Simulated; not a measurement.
Run report: Al₁₅Ga₁₆N₃₂, single-point calculation (part 2 of 2)

The same run, continued: Al₁₅Ga₁₆N₃₂ (defect cell, 63 atoms in the cell); DFT PBE, scalar-relativistic, plane waves, PAW, spin-polarised; cutoff 420 eV, 2×2×2 k-mesh, Gaussian smearing of 0.05 eV, collinear spins. The structure derives from a Materials Project entry.

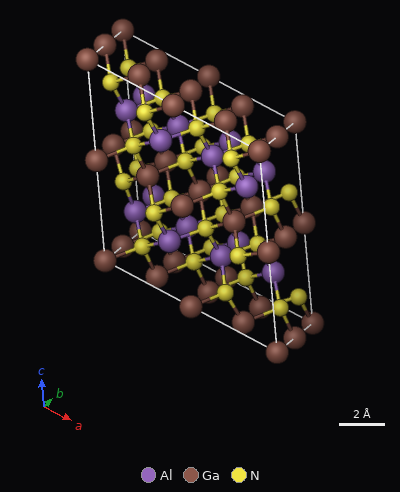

*The structure (ball-and-stick view of the cell of the calculation, seen slightly off an axis). An atom can appear more than once, as a periodic image.*

Output, continued:
```
  k-point 0 ↑: bands = ["-7.4012", "-6.6856", "-6.5103", "-6.5101", "-6.4597", "-6.4427", "-6.4424", "-6.4410", "-6.4368", "-6.4188", ... 61 levels left out ..., "-4.7491", "-4.7366", "-4.7364", "-4.7312", "-4.7292", "-4.7260", "-4.7258", "-4.7041", "-4.6911", "-4.6739", "-4.6736", "-4.5570", "-4.5412", "-4.5355", "-4.5352", "-4.5252", "-4.4999", "-4.4957", "-4.4954", "-4.4157", "-4.2120", "-4.2116", "-4.1487", "-4.1483", "-3.9915", "-3.8564", "-3.7044", "-3.6654", "-3.6126",
      "-3.5874", "-3.5765", "-3.5760", "-3.5755", "-3.5510", "-3.5506", "-3.4730", "-3.4696", "-3.4572", "-3.4569", "-3.3104", "-3.3104", "1.3800", "1.3800", "1.9885", "2.0311", "2.0733", "2.6108", "2.8316", "2.8317", "2.8392", "2.9047", "2.9049", "2.9131", "2.9404", "3.0178", "3.0201", "3.0828", "3.0829", "3.3165", "3.6608", "3.7566", "3.9265", "4.1569", "4.2005", "4.2006", "4.2186", "4.2290", "4.2330", "4.2805",
      "4.3154", "4.3155", "4.3648", "4.3910", "4.3914", "4.4079", "4.4875", "4.5242", "4.5244", "4.5276", "4.9155", "4.9586", "4.9588", "5.0519", "5.1004", "5.3267", "5.3268", "5.4756", "5.7876", "5.8113", "5.8114", "5.8324", "5.8324", "5.8373", "5.8536", "6.1597", "6.1601", "6.1848", "6.2070", "6.2624", "6.2721", "6.2721", "6.2942", "6.3181", "6.3226", "6.3303", "6.3303", "6.4147", "6.4148", "6.5878",
      "6.5878", "6.7096", "6.8273", "7.0739", "7.0740", "7.0847", "7.0851", "7.1752", "7.1755", "7.1822", "7.1868", "7.2246", "7.2422", "7.2424", "7.2906", "7.3246", "7.3659", "7.4438", "7.4438", "7.4809", "7.5258", "7.5360", "7.5563", "7.6820", "7.6823", "7.9489", "8.1056", "8.1057", "11.0574", "11.6560", "11.6561", "11.8451", "13.4168", "13.4168", "13.4737", "13.5773", "14.0731", "14.0737", "14.0853", "14.1008",
      "14.1980", "14.2309", "14.2792", "14.2794", "14.4181", "14.4183", "14.5051", "14.5763", "14.5979", "14.5983", "14.7648", "14.7782", "14.7857", "14.8586", "14.8589", "14.9355", "15.0209", "15.2929", "15.2931", "15.3948", "15.4886", "15.9849", "16.2301", "16.2870", "16.2870", "16.3537", "16.3738", "16.3744", "16.4012", "16.4068", "16.4218", "16.6606", "16.7322", "16.7325", "16.9031", "17.0451", "17.1428", "17.3892", "17.3893", "17.6133",
      "17.6917", "17.7312", "17.7342", "17.8163", "17.8166", "17.8945", "17.9467", "17.9468", "17.9834", "18.3170", "18.3482"]
  k-point 1 ↑: bands = ["-7.1717", "-7.1288", "-6.5837", "-6.5837", "-6.5372", "-6.4968", "-6.3582", "-6.3459", "-6.3458", "-6.3231", ... 61 levels left out ..., "-4.7415", "-4.7355", "-4.7353", "-4.7322", "-4.7294", "-4.7282", "-4.7281", "-4.7011", "-4.6942", "-4.6750", "-4.6727", "-4.6030", "-4.5851", "-4.5851", "-4.5587", "-4.3485", "-4.3419", "-4.3418", "-4.2995", "-4.2078", "-4.2074", "-4.1623", "-4.1618", "-4.0711", "-4.0600", "-3.9046", "-3.8729", "-3.8682", "-3.8681",
      "-3.8575", "-3.8550", "-3.7834", "-3.5679", "-3.4218", "-3.4213", "-3.4085", "-3.4081", "-3.3788", "-3.3421", "-3.3030", "-3.3028", "1.9226", "1.9227", "2.0082", "2.0083", "2.3434", "2.4144", "2.5639", "2.5694", "2.6887", "2.7373", "2.8715", "2.9743", "3.0237", "3.0239", "3.1938", "3.1967", "3.1968", "3.2016", "3.3006", "3.3351", "3.3623", "3.4566", "3.4955", "3.5798", "3.5798", "4.2940", "4.4934", "4.5084",
      "4.5086", "4.6127", "4.8084", "4.9147", "4.9147", "4.9844", "5.0678", "5.0763", "5.0765", "5.0801", "5.1176", "5.1177", "5.1427", "5.1488", "5.1513", "5.2288", "5.2289", "5.2524", "5.3363", "5.3510", "5.3511", "5.3830", "5.5445", "5.5446", "5.6909", "6.0038", "6.0092", "6.0095", "6.1654", "6.1657", "6.3188", "6.3467", "6.4671", "6.4766", "6.4768", "6.5630", "6.5632", "6.6534", "6.7799", "6.7835",
      "6.7986", "6.7987", "6.8424", "6.8505", "6.9215", "6.9216", "6.9995", "7.0723", "7.0845", "7.0851", "7.1332", "7.1333", "7.1632", "7.2178", "7.3783", "7.3785", "7.4101", "7.4285", "7.4434", "7.4435", "7.4584", "7.5143", "7.5459", "7.6869", "7.6871", "7.7364", "7.8780", "7.8781", "12.1644", "12.1649", "12.6085", "12.7079", "12.7622", "12.7626", "12.9434", "12.9439", "13.4431", "13.4442", "13.4516", "13.4521",
      "14.2431", "14.2435", "14.3089", "14.3095", "14.3626", "14.3909", "14.4060", "14.4061", "15.0812", "15.1371", "15.1767", "15.1768", "15.2737", "15.3081", "15.4041", "15.4278", "15.6267", "15.6940", "15.7846", "15.7848", "15.8238", "15.8514", "15.9005", "15.9723", "16.0432", "16.0436", "16.0795", "16.1899", "16.3127", "16.3987", "16.4273", "16.4628", "16.4630", "16.5201", "16.6378", "16.6381", "16.7696", "16.7697", "16.7703", "16.8260",
      "16.8266", "16.8601", "16.8633", "17.1495", "17.8479", "18.1115", "18.2384", "18.2751", "18.2756", "18.3136", "18.5109"]
  k-point 2 ↑: bands = ["-7.1180", "-7.0645", "-6.7427", "-6.6877", "-6.4679", "-6.4506", "-6.4184", "-6.3868", "-6.3595", "-6.3458", ... 61 levels left out ..., "-4.7584", "-4.7504", "-4.7471", "-4.7327", "-4.7317", "-4.7233", "-4.7184", "-4.7092", "-4.7085", "-4.7060", "-4.6981", "-4.6830", "-4.6819", "-4.4736", "-4.4562", "-4.4554", "-4.4242", "-4.3197", "-4.3064", "-4.3002", "-4.2954", "-4.1980", "-4.1385", "-3.9308", "-3.9275", "-3.7684", "-3.7485", "-3.7298", "-3.7284",
      "-3.7049", "-3.6885", "-3.6208", "-3.6164", "-3.5876", "-3.5665", "-3.5344", "-3.5080", "-3.4218", "-3.4152", "-3.3924", "-3.3458", "1.9823", "1.9892", "2.1095", "2.1208", "2.5996", "2.6040", "2.6215", "2.6300", "2.6614", "2.6680", "2.7020", "2.7720", "2.7840", "2.8039", "2.8796", "2.8921", "2.9339", "3.0802", "3.4062", "3.4565", "3.5124", "3.5240", "3.6304", "3.7968", "3.8857", "3.9727", "3.9739", "4.0355",
      "4.1373", "4.3964", "4.6199", "4.7156", "4.8335", "4.9045", "4.9312", "4.9355", "4.9403", "4.9807", "5.0505", "5.2598", "5.2924", "5.4996", "5.5250", "5.5446", "5.8076", "5.8098", "5.8803", "5.9262", "5.9629", "5.9669", "5.9842", "5.9849", "6.0429", "6.0624", "6.0722", "6.1086", "6.1337", "6.2245", "6.2759", "6.2806", "6.3367", "6.3626", "6.3727", "6.4256", "6.4664", "6.4968", "6.5477", "6.5763",
      "6.5834", "6.6405", "6.6435", "6.7085", "6.7451", "6.7511", "6.8489", "6.8914", "6.9522", "7.0026", "7.0616", "7.0777", "7.1522", "7.2010", "7.2161", "7.2486", "7.2796", "7.3006", "7.3924", "7.4045", "7.4752", "7.4764", "7.5957", "7.6402", "7.7670", "7.8619", "7.8843", "7.9205", "12.4795", "12.5204", "12.6189", "12.7485", "12.8116", "13.0133", "13.0344", "13.1558", "13.7115", "13.7598", "13.9807", "14.0122",
      "14.0447", "14.0854", "14.0979", "14.1082", "14.1277", "14.1639", "14.2129", "14.2649", "14.3493", "14.3926", "14.4785", "14.4889", "14.8283", "14.8421", "14.9668", "14.9990", "15.4193", "15.4462", "15.5186", "15.5478", "15.6390", "15.6652", "15.9805", "15.9986", "16.0116", "16.0467", "16.2727", "16.2948", "16.3417", "16.3565", "16.4952", "16.5365", "16.6989", "16.7586", "16.7867", "16.8188", "17.0245", "17.1080", "17.1909", "17.2245",
      "17.5930", "17.6210", "17.6944", "17.7808", "17.8639", "17.9828", "18.1766", "18.2024", "18.2755", "18.2835", "18.3635"]
  k-point 7 ↓: bands = ["-6.8925", "-6.8795", "-6.7369", "-6.7281", "-6.7074", "-6.6104", "-6.4713", "-6.3456", "-6.1383", "-6.1329", ... 61 levels left out ..., "-4.7389", "-4.7242", "-4.7224", "-4.7214", "-4.7144", "-4.7118", "-4.7100", "-4.7095", "-4.7079", "-4.7053", "-4.7009", "-4.6995", "-4.6873", "-4.6825", "-4.6807", "-4.6759", "-4.6341", "-4.1640", "-4.1002", "-3.9242", "-3.8848", "-3.8767", "-3.8594", "-3.8574", "-3.8089", "-3.8009", "-3.7816", "-3.7766", "-3.7608",
      "-3.7522", "-3.6908", "-3.6663", "-3.6352", "-3.6288", "-3.6204", "-3.5315", "-3.5018", "-3.2974", "-3.2356", "-3.1859", "-3.1568", "1.9911", "2.0925", "2.3749", "2.4007", "2.4273", "2.4627", "2.6493", "2.6529", "2.6634", "2.7094", "2.8054", "2.8097", "2.8688", "2.9054", "2.9929", "3.0105", "3.0508", "3.0665", "3.1186", "3.1497", "3.1551", "3.4353", "3.5472", "3.7195", "3.7235", "4.1919", "4.2467", "4.4485",
      "4.4971", "4.6019", "4.6339", "4.7214", "5.2349", "5.2398", "5.2858", "5.3342", "5.3486", "5.3962", "5.4194", "5.4280", "5.4352", "5.4703", "5.4719", "5.4830", "5.4928", "5.5177", "5.5594", "5.5991", "5.6471", "5.6682", "5.7993", "5.8201", "5.9616", "6.0873", "6.0981", "6.1017", "6.1768", "6.2527", "6.3992", "6.4403", "6.4458", "6.4572", "6.4626", "6.5090", "6.5501", "6.5638", "6.5896", "6.6254",
      "6.6559", "6.7103", "6.7154", "6.8061", "6.8169", "6.8326", "6.8391", "6.8551", "6.9897", "7.1087", "7.1927", "7.1987", "7.2676", "7.3480", "7.5198", "7.5299", "7.6149", "7.6739", "7.6851", "7.7148", "7.7526", "7.7973", "7.8752", "7.9879", "8.0548", "8.9298", "8.9715", "8.9950", "12.9286", "12.9642", "13.1938", "13.2091", "13.2547", "13.2804", "13.3196", "13.4829", "13.4950", "13.5097", "13.5285", "13.6205",
      "13.6645", "13.6720", "13.8709", "13.8809", "13.9265", "13.9335", "13.9507", "13.9812", "14.0282", "14.0524", "14.1243", "14.2224", "14.3771", "14.5971", "14.6485", "14.9859", "15.1274", "15.2709", "15.3746", "15.4038", "15.4474", "15.5986", "15.8189", "15.9278", "16.2199", "16.2652", "16.3019", "16.4281", "16.5475", "16.6304", "16.7132", "16.7504", "16.7936", "16.8046", "16.8286", "16.8727", "17.0478", "17.1145", "17.5992", "17.6380",
      "17.7502", "17.7999", "17.9797", "18.0136", "18.1898", "18.2492", "18.3474", "18.3490", "18.4118", "18.4875", "18.6056"]
--- Löwdin populations: 63 sites ---
  site symbol       q [e]    m [muB]
     0     Al      1.8913    -0.0026
     1     Al      1.8914    -0.0026
     2     Al      1.8840     0.0003
     3     Al      1.8952     0.0017
     4     Al      1.8840     0.0003
     5     Al      1.8914    -0.0026
     6     Al      1.8874    -0.0099
     7     Al      1.8914    -0.0026
     8     Al      1.8874    -0.0100
     9     Al      1.8893     0.0002
    10     Al      1.8973     0.0064
    11     Al      1.8893     0.0002
    12     Al      1.8875    -0.0099
    13     Al      1.8875    -0.0099
    14     Al      1.8952     0.0017
    15     Ga     12.2567    -0.0152
    16     Ga     12.2566    -0.0153
    17     Ga     12.2567    -0.0152
    18     Ga     12.2566    -0.0153
    19     Ga     12.2566    -0.0153
    20     Ga     12.2651    -0.0021
    21     Ga     12.2650    -0.0021
    22     Ga     12.2567    -0.0153
    23     Ga     12.2651    -0.0021
    24     Ga     12.2567    -0.0152
    25     Ga     12.2567    -0.0152
    26     Ga     12.2650    -0.0021
    27     Ga     12.2650    -0.0021
    28     Ga     12.2650    -0.0021
    29     Ga     12.2651    -0.0021
    30     Ga     12.2651    -0.0021
    31      N      5.6451     0.6445
    32      N      5.8721     0.0050
    33      N      5.8760    -0.0005
    34      N      5.8666     0.0500
    35      N      5.8760    -0.0005
    36      N      5.8666     0.0502
    37      N      5.8759    -0.0005
    38      N      5.8665     0.0503
    39      N      5.8721     0.0050
    40      N      5.6471     0.6388
    41      N      5.8715     0.0041
    42      N      5.8642     0.0419
    43      N      5.8716     0.0040
    44      N      5.8642     0.0416
    45      N      5.8666     0.0500
    46      N      5.8758    -0.0005
    47      N      5.8721     0.0050
    48      N      5.8665     0.0503
    49      N      5.8759    -0.0005
    50      N      5.6454     0.6437
    51      N      5.6470     0.6390
    52      N      5.8667     0.0498
    53      N      5.8760    -0.0005
    54      N      5.8666     0.0502
    55      N      5.8721     0.0050
    56      N      5.8643     0.0418
    57      N      5.8716     0.0041
    58      N      5.8759    -0.0005
    59      N      5.8759    -0.0005
    60      N      5.8642     0.0416
    61      N      5.8716     0.0041
    62      N      5.8666     0.0501
  spilling = 0.003682 (of n_electrons = 413.000000)
--- Bader charges: 63 sites ---
  site symbol  charge [e]  shift [e]    m [muB]
     0     Al      2.4309     0.0013    -0.0005
     1     Al      2.4309     0.0013    -0.0005
     2     Al      2.4315     0.0013     0.0002
     3     Al      2.4295     0.0014     0.0026
     4     Al      2.4315     0.0013     0.0002
     5     Al      2.4309     0.0013    -0.0005
     6     Al      2.4327     0.0014     0.0002
     7     Al      2.4309     0.0013    -0.0005
     8     Al      2.4327     0.0014     0.0002
     9     Al      2.4305     0.0013     0.0002
    10     Al      2.4282     0.0014     0.0052
    11     Al      2.4305     0.0013     0.0002
    12     Al      2.4326     0.0014     0.0002
    13     Al      2.4326     0.0014     0.0002
    14     Al      2.4295     0.0014     0.0026
    15     Ga      1.5499     0.0126    -0.0008
    16     Ga      1.5501     0.0126    -0.0008
    17     Ga      1.5500     0.0126    -0.0007
    18     Ga      1.5501     0.0126    -0.0008
    19     Ga      1.5500     0.0126    -0.0008
    20     Ga      1.5393     0.0119    -0.0007
    21     Ga      1.5395     0.0120    -0.0007
    22     Ga      1.5500     0.0126    -0.0008
    23     Ga      1.5393     0.0120    -0.0007
    24     Ga      1.5500     0.0126    -0.0007
    25     Ga      1.5498     0.0126    -0.0008
    26     Ga      1.5394     0.0119    -0.0007
    27     Ga      1.5395     0.0120    -0.0007
    28     Ga      1.5394     0.0119    -0.0007
    29     Ga      1.5393     0.0119    -0.0007
    30     Ga      1.5394     0.0120    -0.0007
    31      N     -1.4652     0.0067     0.6133
    32      N     -1.9778     0.0055     0.0034
    33      N     -1.9843     0.0054    -0.0015
    34      N     -1.9683     0.0052     0.0473
    35      N     -1.9843     0.0054    -0.0016
    36      N     -1.9684     0.0052     0.0475
    37      N     -1.9843     0.0054    -0.0016
    38      N     -1.9682     0.0052     0.0476
    39      N     -1.9778     0.0055     0.0034
    40      N     -1.4681     0.0067     0.6079
    41      N     -1.9825     0.0052     0.0036
    42      N     -1.9629     0.0054     0.0416
    43      N     -1.9825     0.0052     0.0036
    44      N     -1.9630     0.0054     0.0413
    45      N     -1.9684     0.0052     0.0473
    46      N     -1.9841     0.0054    -0.0015
    47      N     -1.9778     0.0055     0.0034
    48      N     -1.9682     0.0052     0.0476
    49      N     -1.9842     0.0054    -0.0016
    50      N     -1.4655     0.0067     0.6125
    51      N     -1.4680     0.0067     0.6080
    52      N     -1.9685     0.0052     0.0471
    53      N     -1.9844     0.0054    -0.0015
    54      N     -1.9682     0.0052     0.0475
    55      N     -1.9778     0.0055     0.0034
    56      N     -1.9630     0.0054     0.0415
    57      N     -1.9825     0.0052     0.0036
    58      N     -1.9842     0.0054    -0.0016
    59      N     -1.9843     0.0054    -0.0015
    60      N     -1.9630     0.0054     0.0413
    61      N     -1.9825     0.0052     0.0036
    62      N     -1.9683     0.0052     0.0474
  estimated error of the sums over rays = 5.7e-4 e
```

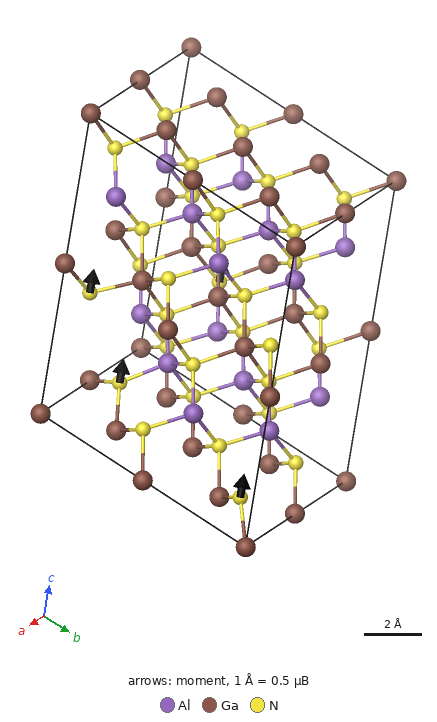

*Magnetic moments of the sites as black arrows (ball-and-stick view of the cell of the calculation, seen slightly off an axis); small moments hardly show. The run is collinear, so the axis drawn is arbitrary.*

Site moments: N32, N51 (0.44 μB); N41, N52 (0.43 μB). They are counted near the atoms and needn't add up to the moment of the cell. Atoms are counted from 1 in the order of the input.

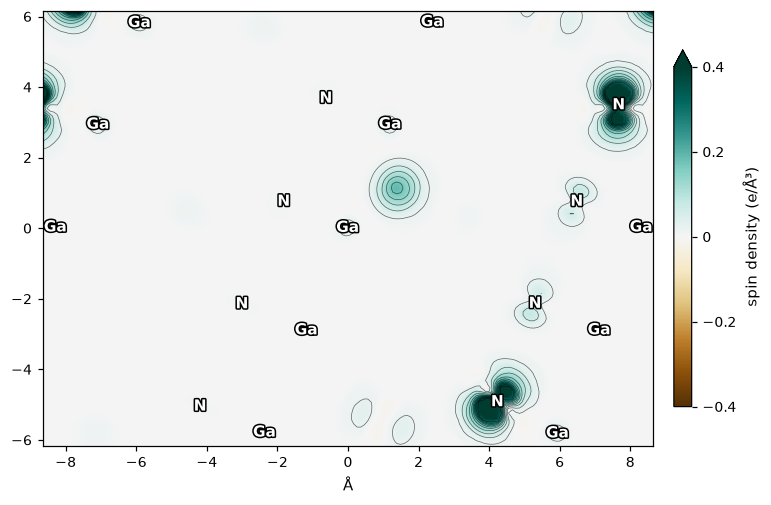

*Spin density on the (111) plane of the calculation cell.*

The section cuts through Ga and N sites. The cell of the calculation (63 atoms) carries 3.0 μB net. In a PAW calculation such maps are meaningful between the atoms, not at the nuclei.

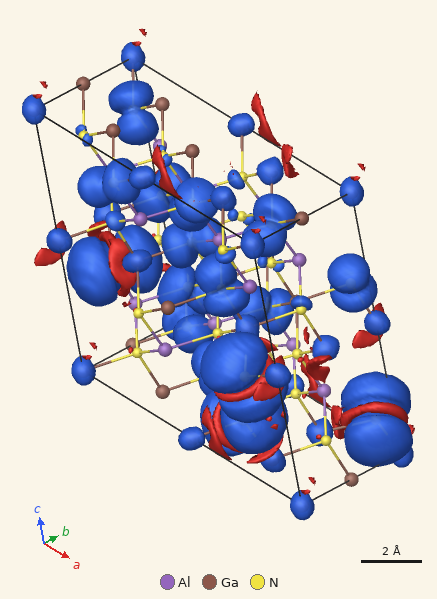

*Isosurfaces of the magnetisation density (up minus down) at +0.004 (blue) and −0.004 e/Å³ (red), seen slightly off an axis. Sticks mark near contacts. The outline is the calculation cell.*

The cell of the calculation (63 atoms) carries 3.0 μB net.

Time and hardware: the run behind this (63 atoms in its input) took 2.4 min of wall time on 8 threads of Arm Neoverse V2, with a peak memory of 7.2 GiB. Command: `dft run input.yaml --threads 8 --pin off --max-ram 16384MiB --backend cpu --events-out ev --progress --plain --runs-dir out`. The host was shared, and the program was a development build.
